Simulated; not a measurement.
MgH₂

Input

```
crystal:
  lattice:
    - [4.47907187, 0.0, 0.0]
    - [0.0, 5.39262234, 0.0]
    - [0.0, 0.0, 4.89550378]
  atoms:
    - { symbol: Mg, position: [0.5, 0.83152757, 0.75] }
    - { symbol: Mg, position: [0.0, 0.66847243, 0.25] }
    - { symbol: Mg, position: [0.5, 0.16847243, 0.25] }
    - { symbol: Mg, position: [0.0, 0.33152757, 0.75] }
    - { symbol: H, position: [0.72769253, 0.89106872, 0.41981232] }
    - { symbol: H, position: [0.22769253, 0.60893128, 0.58018768] }
    - { symbol: H, position: [0.77230747, 0.60893128, 0.91981232] }
    - { symbol: H, position: [0.27230747, 0.89106872, 0.08018768] }
    - { symbol: H, position: [0.72769253, 0.10893128, 0.91981232] }
    - { symbol: H, position: [0.22769253, 0.39106872, 0.08018768] }
    - { symbol: H, position: [0.77230747, 0.39106872, 0.41981232] }
    - { symbol: H, position: [0.27230747, 0.10893128, 0.58018768] }
basis:
  ecutwfc: 420
kpoints:
  mp_grid: { grid: [6, 4, 6] }
hamiltonian:
  xc: pbe
scf:
  occupations: { method: gaussian, width: 0.02 }
output:
  forces: true
  stress: true
  eigenvalues: true
  write_density: true
  write_potential: true
  elf: true
  volumetric_format: npy
relax:
  adjacent_minimum: "off"
  f_tol: 0.01
  max_steps: 80
  cell: { stress_tol: 0.05 }
```

Launched as:

```sh
dft run input.yaml --threads 1 --pin off --max-ram 2560MiB --backend cpu --events-out ev --progress --plain --runs-dir out
```

Below, planes, directions and counts refer to the conventional cell (a = 4.51 Å, b = 5.44 Å, c = 4.93 Å, α = 90.00°, β = 90.00°, γ = 90.00°).

The fields are those of the relaxed geometry.

Space group Pbcn; a cell that goes back to a database of computed crystals (as listed there, or changed since), not necessarily the ambient phase; started from the database_60 prototype, which need not be the ambient phase.

The calculation used DFT PBE, scalar-relativistic, plane waves, PAW.

> Predict the valence pseudo-density and electron localisation function between the atoms.

Mg–H (1.92 Å): ρ is about 0.21 e/Å³ halfway; the ELF climbs to about 1 towards the hydrogen: a hydride-like H with a filled shell, bound largely ionically.
Mg–H (2.01 Å): the density is about 0.18 e/Å³ at the midpoint; the ELF climbs to about 1 towards the hydrogen; a hydride-like H with a filled shell, bound largely ionically.

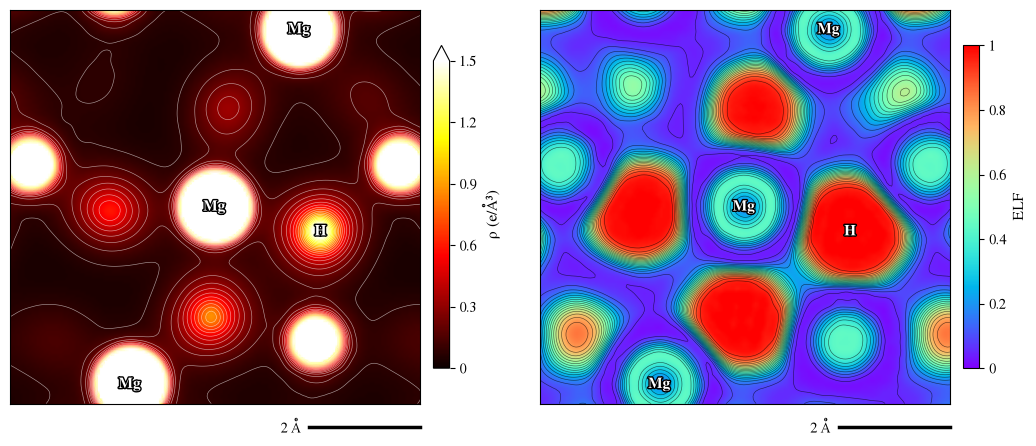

Computed valence pseudo-density and electron localisation function on the (111) plane of the conventional cell, in this order. Atoms just off the plane (Mg, 0.5 Å away and H, 0.3 Å away) can leave unmarked features too.

Time and hardware: the PBE cell relaxation behind this (12 atoms in its input) took 94 s on one thread of Arm Neoverse N1, with a peak memory of 0.43 GiB. The host was shared, and the program was a development build.
